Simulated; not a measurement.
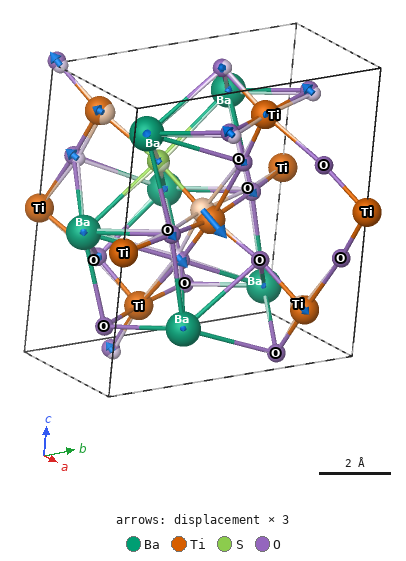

This is a relaxation of a defect cell of composition Ba$_{6}$Ti$_{6}$SO$_{17}$. The starting structure is drawn faded, the final one solid; blue arrows show the displacements, magnified 3 times.

Style: ball-and-stick. Shown: the cell of the calculation (origin shifted), slightly off an axis.

All numbers below come from an electronic-structure code, DFT PBE, scalar-relativistic, plane waves, PAW. Set-up: plane-wave cutoff 420 eV; k-point mesh 2 × 2 × 2; occupations gaussian; smearing width 0.02 eV; mesh shifted by (0.5, 0.5, 0.5); no spin polarisation; atoms relaxed in a fixed cell; force threshold 0.03 eV/Å; at most 40 steps.

> Which element moves most?

Titanium: up to 0.37 Å, against 0.17 Å for oxygen.

> What did the optimiser do to the structure, and how much energy did it gain?

Over 6 geometry steps the energy falls by 2.526 eV per cell of the calculation. Largest force component: 9.8 eV/Å at the start, 0.026 eV/Å at the end. The largest move is that of a Ti atom, 0.37 Å roughly along [1 1 −1]. Largest moves by element: Ti 0.37 Å, O 0.17 Å, S 0.08 Å, Ba 0.07 Å. The cell stays as it was. Some distances before and after: S–Ti 1.846 → 2.289 Å, O–Ti 2.269 → 1.915 Å, Ba–Ti 3.508 → 3.818 Å, O–Ti 2.269 → 2.010 Å. Among the angles between lasting bonds that change: O–Ti–O 89.7° → 98.7°, S–Ti–O 89.7° → 82.1°, S–Ti–O 94.4° → 87.2°. The run took 39 s on 8 threads of Arm Neoverse V1, with other jobs on the host, peak memory 1.2 GiB.

Limits of the set-up: the periodic images lie only 7.1 Å apart, so the values are limited by the cell's size.
